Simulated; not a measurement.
**Nudged elastic band of Ba3Zn3B3O8F3 (charge +2) (part 3 of 3)**

The same run, continued: Ba3Zn3B3O8F3 (defect cell, 20 atoms in the cell, total charge +2); DFT PBE, scalar-relativistic, plane waves, PAW, no spin polarisation; cutoff 420 eV, 3×3×3 k-mesh, Gaussian smearing of 0.05 eV. The structure derives from a Materials Project entry. It belongs to a series of runs on one base structure; here: band between the two ends.

Geometry of the input (Å; fractional positions):
```
-2.5535  -4.4228  4.3586
5.1070  0.0000  4.3586
-2.5535  4.4228  4.3586
Ba 0.8397  0.8146  0.8704
Ba 0.1975  0.1652  0.1738
Ba 0.4821  0.5088  0.5183
Zn 0.6514  0.9671  0.3942
Zn 1.0122  0.3333  0.6811
Zn 0.3275  0.6735  0.0119
B  0.6642  0.3461  0.0094
B  1.0078  0.6681  0.3562
B  0.3306  1.0016  0.6861
O  0.0858  0.4704  0.4164
O  0.4364  0.8224  0.7618
O  0.7357  0.3841  0.8140
O  0.0891  0.7752  0.1809
O  0.4225  0.1179  0.5176
O  0.4985  0.4295  0.1164
O  0.8460  0.7598  0.4778
O  0.1381  0.0671  0.7714
F  0.7824  0.1877  0.1301
F  0.1558  0.4942  0.8560
F  0.5273  0.8603  0.1788
```

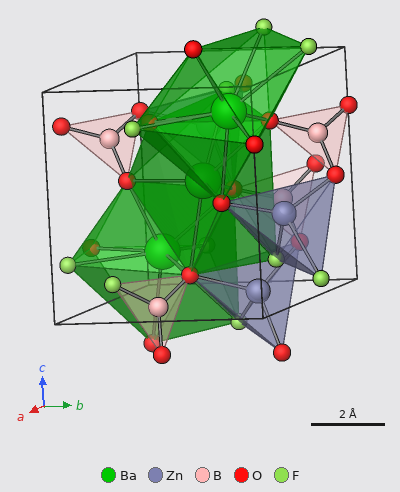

Figure 1. The input geometry (polyhedral view of the cell of the calculation, seen slightly off an axis; polyhedra are completed across the faces of the cell).

```
SCF converged after 6 iterations
Free energy (F): -35274.072069 eV
Harris-Foulkes:  -35274.072069 eV  (|F-HF|=8.09e-9)
Internal energy: -35274.072069 eV  (E = F + TS)
E sigma→0 (E₀):  -35274.072069 eV
Fermi energy:    7.020542 eV
--- Per-component energies (eV) ---
  E_band       = -296.231086
  E_kinetic    = 3053.905312
  E_local      = -12750.826636  (includes V_loc(G=0)·N_el)
  E_nonlocal   = 2664.127634
  E_hartree    = 5131.704497
  E_xc         = -1825.455823
  E_vxc        = -1715.569875  (∫ρ·V_xc dr)
  E_paw        = -23275.962367  (= ΣΔE_a)
  E_vpaw       = -1811.296809  (= ΣTr[D̂ρ^β])
  E_aug_tail   = 0.024882  (compensation charges beyond the density's cutoff)
  E_ewald      = -8271.589567
  E_smearing   = -0.000000  (= −TS)
  E_closure    = 0.000000  (closes the sum)
  E_deformation_potential = 28.993445  (in the stress; not in F)
  Σ components = -35274.072069   (vs F -35274.072069, Δ=0.00e0)
--- Forces (eV/Å), atoms counted from 1 ---
  atom   1  Ba    -0.00102405    -0.00307562    -0.00207875
  atom   2  Ba    -0.00296257    -0.00117467    -0.00178902
  atom   3  Ba     0.00546890    -0.00367122     0.00332830
  atom   4  Zn     0.02795574    -0.03008887     0.01349775
  atom   5  Zn    -0.02431860    -0.02775348     0.02150221
  atom   6  Zn     0.00230513     0.00759853    -0.01022929
  atom   7  B     -0.00159130     0.04901151    -0.00428626
  atom   8  B     -0.01844155     0.02645188     0.00951464
  atom   9  B     -0.00377889    -0.03877591    -0.00290950
  atom  10  O      0.01822531     0.01690006    -0.00773940
  atom  11  O     -0.00100744     0.01405948     0.00663538
  atom  12  O     -0.00295938    -0.01319626    -0.00156385
  atom  13  O      0.01166370    -0.01007333    -0.00297276
  atom  14  O     -0.01943732     0.01743660    -0.00039356
  atom  15  O      0.00348047    -0.04228663     0.01372124
  atom  16  O     -0.00068385    -0.00877433    -0.00660233
  atom  17  O      0.00506274     0.03288516    -0.00425282
  atom  18  F      0.00120401     0.00072891    -0.02400734
  atom  19  F      0.00390052     0.00089412    -0.00171923
  atom  20  F     -0.00311676     0.01288499     0.00234002
  max |Σ_I F_I| component: 5.52e-5 eV/Å
--- Band table (eV; the first three rows and the last of 14) ---
  k-point 0: bands = ["-19.4250", "-19.2258", "-19.1531", "-18.4654", "-16.3112", "-16.0901", "-12.9773", "-12.8582", "-12.6062", "-11.7473", "-11.6872", "-11.6518", "-11.6156", "-11.5797", "-4.7487", "-4.7395", "-4.6378", "-4.5541", "-4.5184", "-4.4805", "-4.4314", "-4.4086", "-4.3205", "-1.9322", "-0.9513", "-0.5723", "-0.3952", "-0.2642", "-0.1089", "-0.0336", "0.0735", "0.2040", "0.2981", "0.3635", "0.4025", "0.6470", "0.7831", "0.8638", "0.9392", "1.0639", "1.1050", "1.1623", "1.1859", "1.4090", "1.4969", "1.5932", "2.0075", "2.0662", "2.2118", "2.3973", "2.4741", "2.5497", "2.5870", "2.8029", "2.8730", "2.9162", "3.0830", "3.2220", "3.7050", "3.7676", "3.9150", "4.2580", "4.3141", "4.3646", "4.4294", "4.5176", "4.5847", "4.7409", "4.7673", "5.1546", "5.2736", "8.6879", "10.4079", "10.9307", "11.1283", "11.4351", "11.6742", "11.9753", "12.0796", "12.2064", "12.4659", "12.6343", "12.8085", "12.9706", "13.4192", "13.4443", "13.6806", "13.7782", "13.9414", "14.0142", "14.0732"]
  k-point 1: bands = ["-19.4230", "-19.2229", "-19.1562", "-18.4663", "-16.3113", "-16.0905", "-12.9806", "-12.8906", "-12.6085", "-11.7483", "-11.6775", "-11.6415", "-11.5969", "-11.5739", "-4.7403", "-4.7285", "-4.6571", "-4.5292", "-4.5107", "-4.4653", "-4.4450", "-4.3942", "-4.3288", "-1.9349", "-0.9058", "-0.5672", "-0.4221", "-0.2608", "-0.0804", "-0.0117", "0.0745", "0.1643", "0.2579", "0.3380", "0.3935", "0.6121", "0.7666", "0.8495", "0.9647", "1.0513", "1.0882", "1.1014", "1.2380", "1.4264", "1.4845", "1.7643", "1.9640", "2.0432", "2.2250", "2.2983", "2.4441", "2.5005", "2.5989", "2.7563", "2.8269", "2.9094", "3.0247", "3.2332", "3.6843", "3.8063", "3.9375", "4.1604", "4.2829", "4.3730", "4.5163", "4.5643", "4.5827", "4.7403", "4.9274", "5.0856", "5.1851", "9.2841", "10.2294", "10.9150", "11.1106", "11.3598", "11.9995", "12.0388", "12.1100", "12.2375", "12.6551", "12.7257", "12.8826", "13.0057", "13.1099", "13.2633", "13.4783", "13.7330", "13.8825", "14.0674", "14.1909"]
  k-point 2: bands = ["-19.4215", "-19.2261", "-19.1474", "-18.4764", "-16.3113", "-16.0909", "-12.9676", "-12.8888", "-12.6064", "-11.7614", "-11.6813", "-11.6326", "-11.5996", "-11.5703", "-4.7669", "-4.7013", "-4.6400", "-4.5724", "-4.5215", "-4.4816", "-4.4177", "-4.4061", "-4.3547", "-1.8764", "-0.8921", "-0.6862", "-0.4247", "-0.1450", "-0.0967", "-0.0225", "0.0531", "0.1214", "0.2554", "0.3547", "0.4268", "0.6164", "0.7553", "0.8394", "0.9307", "1.0785", "1.1067", "1.1748", "1.1926", "1.4604", "1.5676", "1.7557", "1.9460", "2.0265", "2.1603", "2.3827", "2.4420", "2.5322", "2.6583", "2.7853", "2.8459", "2.9478", "2.9674", "3.1163", "3.5843", "3.8386", "4.0134", "4.1865", "4.2432", "4.3679", "4.4500", "4.4890", "4.6284", "4.7402", "4.9162", "5.1605", "5.2598", "9.2413", "10.2352", "10.8534", "10.9757", "11.5319", "11.6498", "11.7868", "11.9818", "12.2967", "12.5847", "12.7008", "12.7471", "12.9974", "13.2338", "13.3689", "13.6610", "13.8186", "13.8491", "13.9825", "14.1160"]
  k-point 13: bands = ["-19.4188", "-19.2224", "-19.1504", "-18.4779", "-16.3134", "-16.0898", "-13.0183", "-12.8968", "-12.6077", "-11.7128", "-11.6762", "-11.6329", "-11.6095", "-11.5479", "-4.7351", "-4.7017", "-4.6418", "-4.5541", "-4.4982", "-4.4748", "-4.4342", "-4.3954", "-4.3489", "-1.8877", "-0.7935", "-0.6432", "-0.4262", "-0.1774", "-0.1289", "-0.0364", "0.0848", "0.1531", "0.2220", "0.2968", "0.3663", "0.6372", "0.7272", "0.8408", "0.9232", "1.0393", "1.1026", "1.1450", "1.3283", "1.4742", "1.5479", "1.7248", "1.9042", "1.9872", "2.1314", "2.2879", "2.4068", "2.4574", "2.6129", "2.6762", "2.8133", "2.8554", "2.9441", "3.0609", "3.5715", "3.8374", "3.9771", "4.1058", "4.3249", "4.4517", "4.4703", "4.5879", "4.7055", "4.7829", "4.9856", "5.1994", "5.3526", "9.9320", "10.3740", "10.7959", "11.2239", "11.4244", "11.5919", "11.8469", "11.9860", "12.1743", "12.6269", "12.7356", "12.8736", "12.9990", "13.1223", "13.2807", "13.4654", "13.5353", "13.5916", "13.7915", "14.1103"]
this run last wrote the band of iteration 34 to [file]
--- NEB band (3 images, 34 band iterations, 345 SCF iterations) ---
  forward barrier  = 1.056642 eV
  backward barrier = 1.056548 eV
  lagrangian_above_aufbau_ev (what the smearing adds, to first order; not taken off the barriers): saddle image -0.000000 eV, end points -0.000000 and -0.000000 eV
  climbing image's point = of an order that was not read
  energies are F+E_penalty+E_count in eV, relative to image 0
  image     s (Å)  Δ vs image 0  max|band force component| (eV/Å)
      0    0.0000      0.000000                                 —
  *   1    3.8837      1.056642                          4.873e-2
      2    5.8054      0.000093                                 —
  climbing-image geometry (image 1):
  cell:  # Å, volume = 295.3403 Å³
    - [-2.5534785304, -4.4227545507, 4.3585934968]
    - [5.1069570608, 0.0, 4.3585934968]
    - [-2.5534785304, 4.4227545506, 4.3585934968]
  atoms:
    - { symbol: Ba, position: [0.8557679375341471, 0.8378722763615926, 0.8491934917278168] }
    - { symbol: Ba, position: [0.23444743770886742, 0.17313602777055473, 0.15244379438550237] }
    - { symbol: Ba, position: [0.5374843038254309, 0.5055959802775472, 0.48466175315051174] }
    - { symbol: Zn, position: [0.6797466395772387, 0.9840316199186803, 0.38048016969336973] }
    - { symbol: Zn, position: [1.045964517784963, 0.3115681050074743, 0.6104901866511996] }
    - { symbol: Zn, position: [0.3584940267180401, 0.7117455543456671, 0.01615345181634048] }
    - { symbol: B, position: [0.6492738813259453, 0.3366006718257604, -0.02506369365564004] }
    - { symbol: B, position: [1.0330503516849057, 0.6836644500979532, 0.3414012631014508] }
    - { symbol: B, position: [0.34849764126814997, 1.0070776473755723, 0.6714182264323164] }
    - { symbol: O, position: [0.14990244301712677, 0.5100807185208766, 0.41636440607495634] }
    - { symbol: O, position: [0.43975201761294236, 0.8184524118502534, 0.7411622635877304] }
    - { symbol: O, position: [0.6404667240404086, 0.14722152548224515, 0.953273271283519] }
    - { symbol: O, position: [0.09365927581526778, 0.7851398646109542, 0.15410200083406347] }
    - { symbol: O, position: [0.4318843171761162, 0.11867225352049862, 0.4980590749963412] }
    - { symbol: O, position: [0.5176050715061016, 0.4584139379228416, 0.08722076016910957] }
    - { symbol: O, position: [0.8566960610815295, 0.7509865914987295, 0.4564860610403626] }
    - { symbol: O, position: [0.16584106540215746, 0.08941839157124759, 0.7724677675346115] }
    - { symbol: F, position: [0.8660619885341783, 0.2090979440122721, 0.42557203387126896] }
    - { symbol: F, position: [-0.178517130570382, 0.4326867823728108, 0.855515302265343] }
    - { symbol: F, position: [0.5170383538568635, 0.8339973847564665, 0.210021350989825] }
```

The last band as extended XYZ (Å, eV, eV/Å):
```
20
Lattice="-2.5535 -4.4228 4.3586 5.1070 0.0000 4.3586 -2.5535 4.4228 4.3586" Properties=species:S:1:pos:R:3:forces:R:3 image=0 energy=-35275.12871
Ba   -0.2067    0.1356   11.0039   -0.0021  -0.0009  -0.0007
Ba   -0.1046   -0.1050    2.3384    0.0048   0.0049  -0.0032
Ba    0.0441    0.1602    6.5780   -0.0017   0.0008   0.0017
Zn    2.2691   -1.1376    8.7729   -0.0055  -0.0010   0.0015
Zn   -2.6216   -1.4646    8.8333    0.0050   0.0024   0.0007
Zn    2.5727   -1.3955    4.4148    0.0027   0.0016   0.0001
B     0.0478   -2.8961    4.4441   -0.0031  -0.0015   0.0003
B    -0.0706   -2.8819    8.8568   -0.0005   0.0018   0.0001
B     2.5192    1.5720    8.7970    0.0008  -0.0017  -0.0013
O     1.1202    1.4618    4.2394   -0.0003  -0.0008   0.0003
O     1.1407    1.4391    8.8068   -0.0019   0.0016   0.0003
O    -1.9957    0.3464    8.4286    0.0040  -0.0040  -0.0020
O     3.2697    0.4059    4.5556   -0.0012  -0.0020  -0.0010
O    -1.7983    0.4206    4.6112   -0.0017   0.0010   0.0015
O     0.6232   -1.6898    4.5518   -0.0005  -0.0019   0.0016
O     0.5001   -1.6285    9.0818    0.0035   0.0037  -0.0011
O    -1.9796    2.8009    4.2562   -0.0007  -0.0011   0.0015
F    -1.3713   -2.8846    4.7955    0.0008  -0.0029   0.0018
F    -0.0599    3.0972    6.5640   -0.0004   0.0003  -0.0013
F     2.5905   -1.5415    6.8276   -0.0022  -0.0001  -0.0011
20
Lattice="-2.5535 -4.4228 4.3586 5.1070 0.0000 4.3586 -2.5535 4.4228 4.3586" Properties=species:S:1:pos:R:3:forces:R:3 image=1 energy=-35274.07207
Ba   -0.0746   -0.0291   11.0832   -0.0010  -0.0031  -0.0021
Ba   -0.1037   -0.3627    2.4409   -0.0030  -0.0012  -0.0018
Ba   -0.0280   -0.2336    6.6588    0.0055  -0.0037   0.0033
Zn    2.3181   -1.3236    8.9101    0.0280  -0.0301   0.0135
Zn   -2.6386   -1.9260    8.5778   -0.0243  -0.0278   0.0215
Zn    2.6782   -1.5141    4.7351    0.0023   0.0076  -0.0102
B     0.1251   -2.9824    4.1878   -0.0016   0.0490  -0.0043
B    -0.0182   -3.0590    8.9705   -0.0184   0.0265   0.0095
B     2.5388    1.4282    8.8348   -0.0038  -0.0388  -0.0029
O     1.1590    1.1785    4.6914    0.0182   0.0169  -0.0077
O     1.1644    1.3331    8.7144   -0.0010   0.0141   0.0066
O    -3.3177    1.3835    7.5881   -0.0030  -0.0132  -0.0016
O     3.3770    0.2673    4.5020    0.0117  -0.0101  -0.0030
O    -1.7685    0.2927    4.5705   -0.0194   0.0174  -0.0004
O     0.7967   -1.9035    4.6342    0.0035  -0.0423   0.0137
O     0.4821   -1.7700    8.9969   -0.0007  -0.0088  -0.0066
O    -1.9393    2.6830    4.4794    0.0051   0.0329  -0.0043
F    -2.2303   -1.9482    6.5411    0.0012   0.0007  -0.0240
F     0.4810    4.5733    4.8367    0.0039   0.0009  -0.0017
F     2.4027   -1.3579    6.8040   -0.0031   0.0129   0.0023
20
Lattice="-2.5535 -4.4228 4.3586 5.1070 0.0000 4.3586 -2.5535 4.4228 4.3586" Properties=species:S:1:pos:R:3:forces:R:3 image=2 energy=-35275.12862
Ba    0.1413   -0.0375   11.0559    0.0006  -0.0009  -0.0012
Ba   -0.1615   -0.0422    2.2199   -0.0055  -0.0027   0.0036
Ba   -0.0155   -0.2454    6.6464    0.0119  -0.0010  -0.0018
Zn    2.4760   -1.4991    8.7779   -0.0056   0.0128  -0.0119
Zn   -2.7015   -1.8878    8.7728   -0.0079  -0.0085   0.0052
Zn    2.5772   -1.5370    4.4758    0.0072  -0.0009  -0.0059
B    -0.0683   -2.9330    4.4430    0.0006   0.0101  -0.0089
B    -0.0232   -3.0427    8.8560    0.0033  -0.0143   0.0016
B     2.4861    1.3952    8.7981    0.0013   0.0016   0.0001
O     1.1597    1.2468    4.7227    0.0013   0.0055   0.0002
O     1.1178    1.3098    8.6137   -0.0018  -0.0034   0.0043
O    -3.9539    1.3836    8.9111    0.0032  -0.0096   0.0031
O     3.2800    0.2396    4.2371    0.0026   0.0030   0.0018
O    -1.8178    0.2669    4.4514   -0.0035   0.0006  -0.0027
O     0.6965   -1.8992    4.0690    0.0028  -0.0078   0.0068
O     0.5669   -1.7942    8.9145   -0.0007   0.0050   0.0008
O    -2.0171    2.6540    4.6129   -0.0008   0.0070  -0.0015
F    -2.5135   -1.4125    6.8266   -0.0019   0.0010  -0.0039
F     0.6342    4.6779    4.7894   -0.0040   0.0050   0.0039
F     2.4556   -1.5992    6.5633   -0.0029  -0.0027   0.0063
```

Summary:

| quantity | value |
| --- | --- |
| outcome | converged |
| highest image above the start | 1.057 eV |
| highest image above the end | 1.056 eV |
| electrons treated | 142 |
| hardware | 4 threads of an x86-64 CPU, shared host |
| wall time | 5.2 min (CPU time 20 min) |
| peak memory | 1.4 GiB |

Remarks:

The order of the saddle point was not checked.
